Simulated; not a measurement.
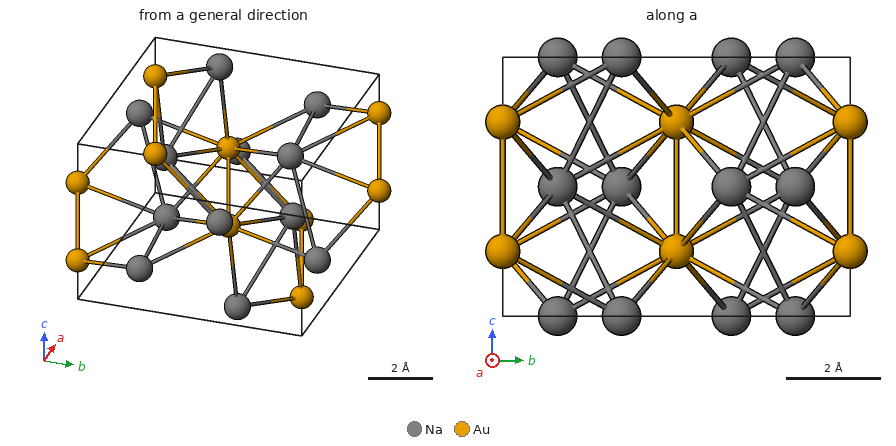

Drawn in the ball-and-stick manner and seen from a general direction and along the a axis. One conventional unit cell is framed, with atoms on its boundary repeated.

The cell is given by a = 7.417 Å, b = 7.417 Å, c = 5.522 Å, α = 90.00°, β = 90.00°, γ = 90.00°.

A stick is drawn for Au–Au up to 3.09 Å, Au–Na up to 3.49 Å, Na–Na up to 3.57 Å (cut-off distances).

Question: Which compound is drawn?

Answer: Na2Au. The cell holds 8 Na, 4 Au, counting shared atoms by their share.

Question: State the lattice type.

Answer: Body-centred tetragonal.

Question: Determine the space group.

Answer: I4/mcm (No. 140), with Na on 8h and Au on 4a.

Starting structure: a structure as deposited in the Crystallography Open Database. Earlier steps of the study may have refined or changed the cell and positions. It went into a calculation with the program.

Run time: a run of the PBEsol single point behind this (6 atoms in its input) took 27 s of wall time on one thread of Arm Neoverse V1, with a peak memory of 0.51 GiB. The host was shared, and the program was a development build.
